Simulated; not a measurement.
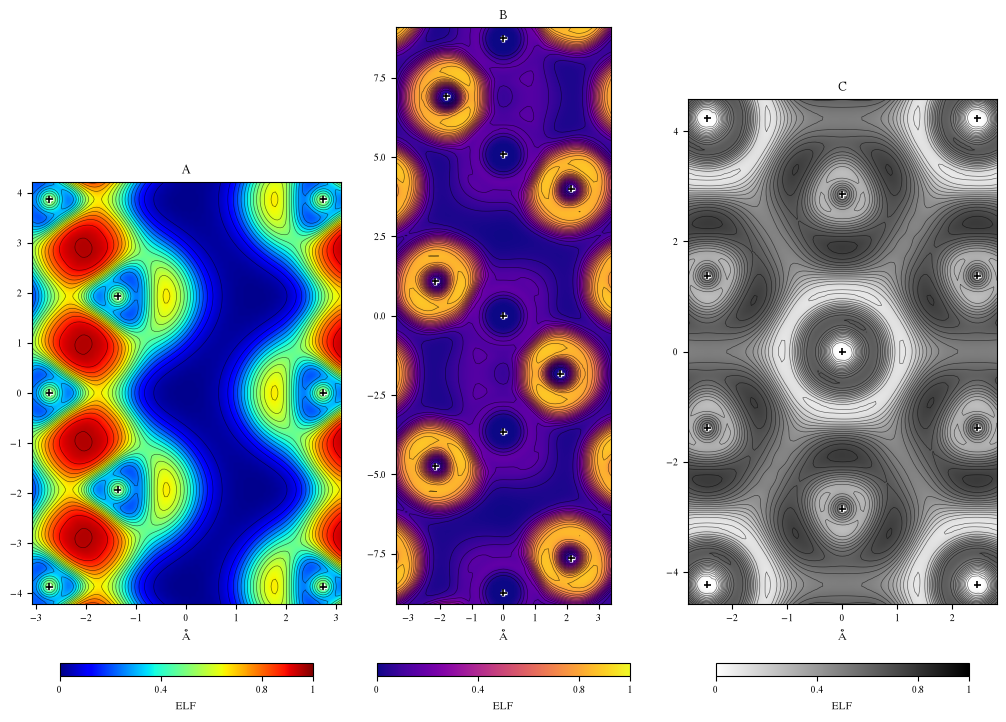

The electron localisation function of 3 systems, each on a plane through atoms (crosses mark nuclei in the plane).

Level of theory: DFT PBE, scalar-relativistic, plane waves, PAW.

System 1: Si, the (011) plane of the conventional cell. Space group Fd-3m; a cell that goes back to a database of computed crystals (as listed there, or changed since), not necessarily the ambient phase.

```yaml
crystal:
  lattice:
    - [5.47009, 0.00000, 0.00000]
    - [0.00000, 5.47009, 0.00000]
    - [0.00000, 0.00000, 5.47009]
  atoms:
    - { symbol: Si, position: [0.25000, 0.25000, 0.25000] }
    - { symbol: Si, position: [0.75000, 0.75000, 0.25000] }
    - { symbol: Si, position: [0.75000, 0.25000, 0.75000] }
    - { symbol: Si, position: [0.25000, 0.75000, 0.75000] }
    - { symbol: Si, position: [0.00000, 0.00000, 0.00000] }
    - { symbol: Si, position: [0.50000, 0.50000, 0.00000] }
    - { symbol: Si, position: [0.50000, 0.00000, 0.50000] }
    - { symbol: Si, position: [0.00000, 0.50000, 0.50000] }
```

System 2: Zn2S3, the (100) plane of the conventional cell. Space group R-3c; started from the corundum_167 prototype, which need not be the ambient phase.

```
CELL_PARAMETERS angstrom
6.07883 0.00000 0.00000
-3.03942 5.26442 0.00000
0.00000 0.00000 17.47761
ATOMIC_POSITIONS crystal
Zn 0.33333 0.66667 0.02111
Zn 0.00000 0.00000 0.35444
Zn 0.66667 0.33333 0.68777
Zn 0.00000 0.00000 0.14556
Zn 0.66667 0.33333 0.47889
Zn 0.33333 0.66667 0.81223
Zn 0.33333 0.66667 0.31223
Zn 0.00000 0.00000 0.64556
Zn 0.66667 0.33333 0.97889
Zn 0.66667 0.33333 0.18777
Zn 0.33333 0.66667 0.52111
Zn 0.00000 0.00000 0.85444
S 0.29499 0.00000 0.25000
S 0.96166 0.33333 0.58333
S 0.62833 0.66667 0.91667
S 0.00000 0.29499 0.25000
S 0.66667 0.62833 0.58333
S 0.33333 0.96166 0.91667
S 0.70501 0.70501 0.25000
S 0.37167 0.03834 0.58333
S 0.03834 0.37167 0.91667
S 0.37167 0.33333 0.08333
S 0.03834 0.66667 0.41667
S 0.70501 0.00000 0.75000
S 0.66667 0.03834 0.08333
S 0.33333 0.37167 0.41667
S 0.00000 0.70501 0.75000
S 0.96166 0.62833 0.08333
S 0.62833 0.96166 0.41667
S 0.29499 0.29499 0.75000
```

System 3: TiSi2, the (001) plane of the conventional cell. Space group Fddd; changed on purpose from its base cell (volume × 1.06, shape and atoms relaxed); computed pressure about −7 GPa in this cell; computed without spin polarisation.

```xyz
24
Lattice="4.9066 0.0000 0.0000 0.0000 8.4671 0.0000 0.0000 0.0000 8.6833" Properties=species:S:1:pos:R:3 pbc="T T T"
Ti    3.6800    2.1168    2.1708
Ti    1.2267    6.3503    2.1708
Ti    1.2267    2.1168    6.5125
Ti    3.6800    6.3503    6.5125
Ti    2.4533    0.0000    0.0000
Ti    0.0000    4.2336    0.0000
Ti    0.0000    0.0000    4.3416
Ti    2.4533    4.2336    4.3416
Si    1.2267    0.7381    2.1708
Si    3.6800    4.9716    2.1708
Si    3.6800    0.7381    6.5125
Si    1.2267    4.9716    6.5125
Si    1.2267    3.4955    2.1708
Si    3.6800    7.7290    2.1708
Si    3.6800    3.4955    6.5125
Si    1.2267    7.7290    6.5125
Si    0.0000    1.3787    0.0000
Si    2.4533    5.6123    0.0000
Si    2.4533    1.3787    4.3416
Si    0.0000    5.6123    4.3416
Si    2.4533    2.8549    0.0000
Si    0.0000    7.0884    0.0000
Si    0.0000    2.8549    4.3416
Si    2.4533    7.0884    4.3416
```

Question: Which map belongs to which system?

Answer: Panel A is system 1, Si: the plane holds Si. Si–Si (2.37 Å): the ELF peaks at about 0.95 between the atoms: a covalent bond. Panel B is system 2, Zn2S3: the plane holds Zn and S. Zn–S (2.41 Å): the ELF peaks at about 0.90 in the valence shell of S, 0.8 Å from its nucleus, and is about 0.50 at the midpoint. Panel C is system 3, TiSi2: the plane holds Ti and Si. Ti–Si (2.81 Å): the ELF peaks at about 0.75 in the valence shell of Si, 0.9 Å from its nucleus, and is about 0.40 at the midpoint.

Wall-clock times: PBE fixed-volume relaxation (6 atoms), 96 s on one thread; PBE cell relaxation (2 runs, 2 to 10 atoms), 2.1 s to 3.3 min each on 1 to 4 threads. They ran on Arm Neoverse N1 or Arm Neoverse V2. Launch command of the longest: `dft run input.yaml --threads 1 --pin off --max-ram 2560MiB --backend cpu --events-out ev --progress --plain --runs-dir out`. The times give a sense of scale, and aren't a controlled comparison. The hosts were shared, and the program was a development build.
